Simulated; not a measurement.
# MgO (P-6m2): convergence with smearing width

Aim: find how far smearing width must go before the results for MgO settle, at PBEsol. This setting moves, with any that are tied to it; all else stays.

All numbers are computed with an electronic-structure code; they aren't measurements. Logs are shortened: lines on timing, memory, paths and dates and some standing lists are left out, and cuts for length are marked.

## (1) The structure

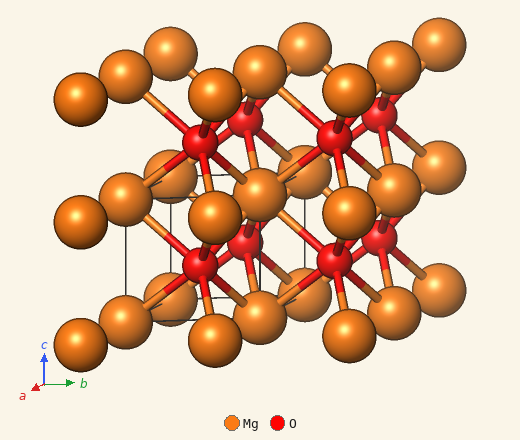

The structure, seen slightly off an axis (magnesium orange, oxygen red).

Measurements of this composition are mostly on another form, of space group No. 225.

## (2) With smearing width 0.3 eV

The input, input.yaml:

```yaml
crystal:
  lattice:
    - [2.9380209034, 0.0, 0.0]
    - [-1.4690104517, 2.5444007392, 0.0]
    - [0.0, 0.0, 2.67968]
  atoms:
    - { symbol: Mg, position: [0.0, 0.0, 0.0] }
    - { symbol: O, position: [0.3333333333, 0.6666666667, 0.5] }
hamiltonian:
  xc: pbesol
  pseudopotentials: { kind: paw, level: accurate }
kpoints:
  mp_grid: { grid: [9, 9, 8] }
scf:
  occupations: { method: methfessel_paxton, width: 0.3 }
output:
  forces: true
  stress: true
  eigenvalues: true
```

Potentials or basis: built-in PAW earlier set.

Command:

```
$ dft run input.yaml --threads 2 --pin off --max-ram 5632MiB --backend cpu --events-out ev --progress --plain --runs-dir out
```

Wall time 2.3 s (2 threads of Arm Neoverse V2, shared host); peak memory 0.34 GiB.

What came out:

```yaml
Free_energy: -2475.2109 eV
Pressure: -3.8 GPa
Band_gap_on_the_k_mesh: 2.92 eV, indirect (least direct gap 3.33 eV)
```

## (3) With smearing width 0.2 eV

Changes to input.yaml since step 2:

```diff
@@ -14,3 +14,3 @@
 scf:
-  occupations: { method: methfessel_paxton, width: 0.3 }
+  occupations: { method: methfessel_paxton, width: 0.2 }
 output:
```

Potentials or basis: built-in PAW earlier set.

Command:

```
$ dft run input.yaml --threads 2 --pin off --max-ram 5632MiB --backend cpu --events-out ev --progress --plain --runs-dir out
```

Wall time 2.3 s (2 threads of Arm Neoverse V2, shared host); peak memory 0.34 GiB.

What came out:

```
Free energy            : -2475.2109 eV
Pressure               : -3.8 GPa
Band gap on the k mesh : 2.92 eV, indirect (least direct gap 3.33 eV)
```

## (4) With smearing width 0.15 eV

Changes to input.yaml since step 3:

```diff
@@ -14,3 +14,3 @@
 scf:
-  occupations: { method: methfessel_paxton, width: 0.2 }
+  occupations: { method: methfessel_paxton, width: 0.15 }
 output:
```

Command:

```
$ dft run input.yaml --threads 2 --pin off --max-ram 5632MiB --backend cpu --events-out ev --progress --plain --runs-dir out
```

It took 2.4 s on 2 threads of Arm Neoverse V2, shared host; peak memory 0.34 GiB.

Results:

```
Free energy            : -2475.2109 eV
Pressure               : -3.8 GPa
Band gap on the k mesh : 2.92 eV, indirect (least direct gap 3.33 eV)
```

## (5) With smearing width 0.1 eV

Changes to input.yaml since step 4:

```diff
@@ -14,3 +14,3 @@
 scf:
-  occupations: { method: methfessel_paxton, width: 0.15 }
+  occupations: { method: methfessel_paxton, width: 0.1 }
 output:
```

Command:

```
$ dft run input.yaml --threads 2 --pin off --max-ram 5632MiB --backend cpu --events-out ev --progress --plain --runs-dir out
```

Wall time 2.4 s (2 threads of Arm Neoverse V2, shared host); peak memory 0.34 GiB.

What came out:

```yaml
Free_energy: -2475.2109 eV
Pressure: -3.8 GPa
Band_gap_on_the_k_mesh: 2.92 eV, indirect (least direct gap 3.33 eV)
```

## (6) With smearing width 0.05 eV

Changes to input.yaml since step 5:

```diff
@@ -14,3 +14,3 @@
 scf:
-  occupations: { method: methfessel_paxton, width: 0.1 }
+  occupations: { method: methfessel_paxton, width: 0.05 }
 output:
```

Potentials or basis: built-in PAW earlier set.

Command:

```
$ dft run input.yaml --threads 2 --pin off --max-ram 5632MiB --backend cpu --events-out ev --progress --plain --runs-dir out
```

It took 2.1 s on 2 threads of Arm Neoverse V2, shared host; peak memory 0.34 GiB.

It converged, with:

* Free energy: -2475.2109 eV
* Pressure: -3.8 GPa
* Band gap on the k mesh: 2.92 eV, indirect (least direct gap 3.33 eV)

## (7) With smearing width 0.025 eV

Changes to input.yaml since step 6:

```diff
@@ -14,3 +14,3 @@
 scf:
-  occupations: { method: methfessel_paxton, width: 0.05 }
+  occupations: { method: methfessel_paxton, width: 0.025 }
 output:
```

Command:

```
$ dft run input.yaml --threads 2 --pin off --max-ram 5632MiB --backend cpu --events-out ev --progress --plain --runs-dir out
```

Run time: 2.1 s. Hardware: 2 threads of Arm Neoverse V2, shared host; peak memory 0.34 GiB.

It converged, with:

| Property | Result |
| --- | --- |
| Free energy | -2475.2109 eV |
| Pressure | -3.8 GPa |
| Band gap on the k mesh | 2.92 eV, indirect (least direct gap 3.33 eV) |

## (8) With smearing width 0.01 eV

Changes to input.yaml since step 7:

```diff
@@ -14,3 +14,3 @@
 scf:
-  occupations: { method: methfessel_paxton, width: 0.025 }
+  occupations: { method: methfessel_paxton, width: 0.01 }
 output:
```

Command:

```
$ dft run input.yaml --threads 2 --pin off --max-ram 5632MiB --backend cpu --events-out ev --progress --plain --runs-dir out
```

Wall time 2.2 s (2 threads of Arm Neoverse V2, shared host); peak memory 0.34 GiB.

It converged, with:

| Item | Value |
| --- | --- |
| Free energy | -2475.2109 eV |
| Pressure | -3.8 GPa |
| Band gap on the k mesh | 2.92 eV, indirect (least direct gap 3.33 eV) |

## (9) With smearing width 0.005 eV

Changes to input.yaml since step 8:

```diff
@@ -14,3 +14,3 @@
 scf:
-  occupations: { method: methfessel_paxton, width: 0.01 }
+  occupations: { method: methfessel_paxton, width: 0.005 }
 output:
```

Potentials or basis: built-in PAW earlier set.

Command:

```
$ dft run input.yaml --threads 2 --pin off --max-ram 5632MiB --backend cpu --events-out ev --progress --plain --runs-dir out
```

Output:

```text
Warning: RAYON_NUM_THREADS=2 ignored (pool sized by the plan → 2); use --threads N
Engine: dft, aarch64-unknown-linux-gnu
Pseudopotentials: kind: paw, level: accurate
Pseudopotential: Mg, paw, valence charge 10, recommended cutoff 760 eV (high), Mg.paw
Pseudopotential: O, paw, valence charge 6, recommended cutoff 900 eV (normal), O.paw#accurate
Functional definition: PBEsol
  exchange = pbesol_x
  correlation = pbesol_c
Crystal: 2 atoms, lattice volume = 20.032 Å³
Basis set: ecut = 900 eV, 1207 PW (Γ), exchange–correlation on 60×60×54 points (8 copies of the dense FFT grid, shifted against one another)
Bands: 12, of which v1, the nominal top of the filled ones, is band 8 counted from 1 (7 counted from 0)
Symmetry: 12 space group operations
Space group: P-6m2 (ITA 187), of the structure as read, at distance tolerance 2.7e-5 Å
k-points: 60 of 648 (time reversal used)
Non-local potential: Mg, projectors of the file, l = 0: 2, l = 1: 3, l = 2: 1, l = 3: 1
Non-local potential: O, projectors of the file, l = 0: 2, l = 1: 2, l = 2: 2, l = 3: 1
PAW form: soft (Blöchl's): semilocal exchange-correlation on the pseudo side does not see the compensation charge
PAW frozen core: Mg, regenerated for the run's functional, and the local potential with it (the file was generated under x = pbe(κ = 0.804, μ = 0.2195149727645171), c = pbe(β = 0.06672455060314922))
PAW frozen core: O, regenerated for the run's functional, and the local potential with it (the file was generated under x = pbe(κ = 0.804, μ = 0.2195149727645171), c = pbe(β = 0.06672455060314922))
PAW one-centre angular grid: Mg, 194 points (default); XC on 64 Gauss nodes
PAW one-centre angular grid: O, 194 points (default); XC on 64 Gauss nodes
Initial density: superposition of atomic densities (chi_scale 0.1, normalization cell, long waves kept (reshape's long-wave potential 0.00 eV rms))
Initial wavefunctions: pseudopotential atomic-orbital guess
Functional: x = pbesol(κ = 0.804, μ = 0.12345679012345678), c = pbesol(β = 0.046)
SCF iter   1: F=—  HF=-2475.472912 eV  |F-HF|=—  |Δ(HF+E_count)|=         —  Δρ=8.08e-2  dr2=6.70e-1  ethr=3.10e-3  ⟨swp⟩=5.7  Hψ=4071  notcnv=0
preconditioner: auto → none  [insulator: Δε(μ)=2.745 eV  Ē_g=17.327 eV  σ=0.005 eV  W_gap=1.00  n_scr=8 (ndim 8)  ℏωp=23.5 eV  f_vac=0.000  D(μ)=0.00/eV (n_scr^D=0)  ε∞_Penn≈2.8]
SCF iter   2: F=—  HF=-2475.223694 eV  |F-HF|=—  |Δ(HF+E_count)|=   2.49e-1  S|Δr|=    0.00e0  Δρ=2.71e-2  dr2=1.04e-1  ethr=3.10e-3  ⟨swp⟩=3.0  Hψ=2006  notcnv=0
SCF iter   3: F=—  HF=-2475.217684 eV  |F-HF|=—  |Δ(HF+E_count)|=   6.01e-3  S|Δr|=    0.00e0  Δρ=1.64e-2  dr2=3.04e-2  ethr=6.48e-4  ⟨swp⟩=2.2  Hψ=1138  notcnv=0
SCF iter   4: F=—  HF=-2475.211256 eV  |F-HF|=—  |Δ(HF+E_count)|=   6.43e-3  S|Δr|=    0.00e0  Δρ=4.05e-3  dr2=2.78e-3  ethr=1.90e-4  ⟨swp⟩=2.2  Hψ=1206  notcnv=0
SCF iter   5: F=—  HF=-2475.210907 eV  |F-HF|=—  |Δ(HF+E_count)|=   3.49e-4  S|Δr|=    0.00e0  Δρ=7.97e-4  dr2=9.86e-5  ethr=1.74e-5  ⟨swp⟩=2.2  Hψ=1166  notcnv=0
SCF iter   6: F=—  HF=-2475.210907 eV  |F-HF|=—  |Δ(HF+E_count)|=   5.78e-8  S|Δr|=    0.00e0  Δρ=5.71e-5  dr2=3.00e-7  ethr=6.16e-7  ⟨swp⟩=2.0  Hψ=1144  notcnv=0
SCF iter   7: F=-2475.210907 eV  HF=-2475.210907 eV  |F-HF|=1.98e-9  |Δ(HF+E_count)|=   1.44e-7  S|Δr|=    0.00e0  Δρ=6.08e-6  dr2=2.15e-9  ethr=6.25e-10  ⟨swp⟩=5.8  Hψ=3250  notcnv=0
SCF 1 converged in 7 iterations: F = -2475.210907 eV  dr2 = 2.15e-9
SCF converged after 7 iterations
Stability not checked: this state was not tested for a lower state beside it, because cold or Methfessel-Paxton smearing, or corrected tetrahedra, fill the levels in a way that the test cannot read (fill_not_monotonic; see scf.lower_state_search)
Free energy (F): -2475.210907 eV
Harris-Foulkes:  -2475.210907 eV  (|F-HF|=1.98e-9)
Internal energy: -2475.210907 eV  (E = F + TS)
E sigma→0 (E₀):  -2475.210907 eV
Fermi energy:    9.207150 eV
Step filling:    the computed levels leave a gap of 2.9242 eV = 584.8 smearing widths at the electron count; against every level under it full and every level over it empty, smearing changes F+E_penalty+E_count by +0.00e0 meV and its σ→0 estimate by +0.00e0 meV
--- Per-component energies (eV) ---
  E_band       = -306.925906
  E_kinetic    = 440.475109
  E_local      = -1632.950001  (includes V_loc(G=0)·N_el)
  E_nonlocal   = -67.421928
  E_hartree    = 585.409467
  E_xc         = -150.698742
  E_vxc        = -186.661441  (∫ρ·V_xc dr)
  E_paw        = -397.342990  (= ΣΔE_a, less E_core_relax)
  E_vpaw       = -31.185418  (= ΣTr[D̂ρ^β], less what the cores' own moments, if any, meet on the grid)
  E_core_relax = -0.000019  (the energy of the cores' relaxation)
  E_aug_tail   = -0.000105  (compensation charges beyond the density's cutoff)
  E_ewald      = -1252.775852
  E_core_change = 0.094155  (= ΣΔE_core)
  E_smearing   = -0.000000  (= −TS)
  E_closure    = 0.000000  (closes the sum)
  Σ components = -2475.210907   (vs F -2475.210907, Δ=0.00e0)
--- Forces (eV/Å), atoms counted from 1 ---
  atom   1  Mg     0.00000000    -0.00000000    -0.00000000
  atom   2  O     -0.00000000     0.00000000     0.00000000
  max |Σ_I F_I| component: 1.05e-16 eV/Å
--- Stress (GPa, compression-positive) ---
       -3.733225       0.000000      -0.000000
        0.000000      -3.733225       0.000000
       -0.000000       0.000000      -3.898463
  P = ⅓ Tr σ = -3.7883 GPa (-37.883 kbar)
--- Band table (eV; the first three rows and the last of 60) ---
  k-point 0: bands = ["-65.1851", "-32.1181", "-32.1181", "-32.0616", "-9.6177", "7.1388", "7.1388", "7.3411", "10.6693", "19.4510", "23.2000", "23.2000"]
  k-point 1: bands = ["-65.1835", "-32.1164", "-32.1164", "-32.0793", "-9.4752", "6.2300", "7.2093", "7.2093", "11.5270", "19.5752", "23.4004", "23.4004"]
  k-point 2: bands = ["-65.1795", "-32.1218", "-32.1125", "-32.1125", "-9.1050", "4.3789", "7.3853", "7.3853", "12.9640", "19.2634", "23.9777", "23.9777"]
  k-point 59: bands = ["-65.1664", "-32.1619", "-32.1538", "-32.1497", "-7.6988", "4.2113", "5.2322", "5.2506", "13.9578", "18.1885", "21.0593", "22.3277"]
```

Run time: 2.1 s. Hardware: 2 threads of Arm Neoverse V2, shared host; peak memory 0.34 GiB.

Results:

```
Free energy            : -2475.2109 eV
Pressure               : -3.8 GPa
Band gap on the k mesh : 2.92 eV, indirect (least direct gap 3.33 eV)
```

## (10) The series at a glance

```
smearing width  energy less the tightest run, at zero smearing (meV/atom)  SCF cycles  CPU time (s)  peak memory (GiB)
        0.3 eV                                                       0.00           8           4.4               0.34
        0.2 eV                                                       0.00           8           4.5               0.34
       0.15 eV                                                       0.00           8           4.5               0.34
        0.1 eV                                                       0.00           8           4.5               0.34
       0.05 eV                                                       0.00           7             4               0.34
      0.025 eV                                                       0.00           7             4               0.34
       0.01 eV                                                       0.00           7           4.1               0.34
      0.005 eV                                                       0.00           7             4               0.34
```

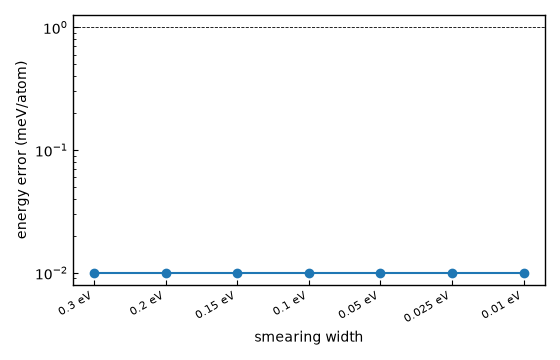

Size of the energy error against the tightest run, which is left out; errors under 0.01 meV/atom are drawn at 0.01, and the dashed line marks 1 meV/atom.

Against the tightest run, the energy stays within 1 meV/atom from 0.3 eV on. The tightest run that finished is the yardstick and may itself not be fully converged.

Caveats: odd divisions of the mesh miss points on the zone boundary, where band edges often lie, so the gap on the mesh can be too wide.
